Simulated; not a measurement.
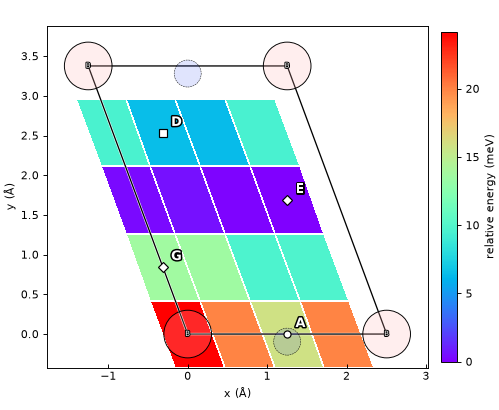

CO on a BN(101) slab cut from the R3m phase, its upper half relaxed before the scan (12 atoms of substrate and one adsorbate in a 2 × 1 cell). 
- CO (O end down) is moved over the surface cell at a fixed height above a rigid substrate; the origin of the map has the adsorbate above B11; the height is held at 3.20 Å.
- Places are given modulo a cell vector. The map is drawn in real space over the plane of the surface.
- The grid has 4 × 4 points.
- Places are given in fractions of the 1 × 1 surface cell.
- All energies are given in meV relative to the lowest grid point.
- At a fixed height the lowest place need not be the adsorption site.
- These are results of an electronic-structure code, DFT PBE+D3(BJ), scalar-relativistic, plane waves, PAW, not measurements. Settings: cutoff 420 eV, k-mesh 6×8×1, gaussian smearing 0.05 eV, no spin polarisation.

The picture shows one coloured cell a grid point, labelled circles for the atoms of the top layer and small ones for the second layer, the outline of one cell of the plane, lettered points.

### Is A the lowest point of the computed grid?

No. A lies 15.8 meV above the lowest grid point, which is at (3/4, 2/4) of the cell vectors.

### Rank the lettered points by energy, lowest first.

E (0.0 meV), D (6.5 meV), G (13.7 meV), A (15.8 meV).

PAW datasets: the set soft_1.

Time and hardware: a run of the calculation behind this (14 atoms in its input) took 30 min of wall time on one thread of Intel Xeon Platinum 8259CL (Skylake/Cascade Lake). The command was `dft run input.yaml --threads 1 --pin off --max-ram 3072MiB --backend cpu --events-out ev --progress --plain --runs-dir out`. The host was shared, so the time is rough. The program was a development build.
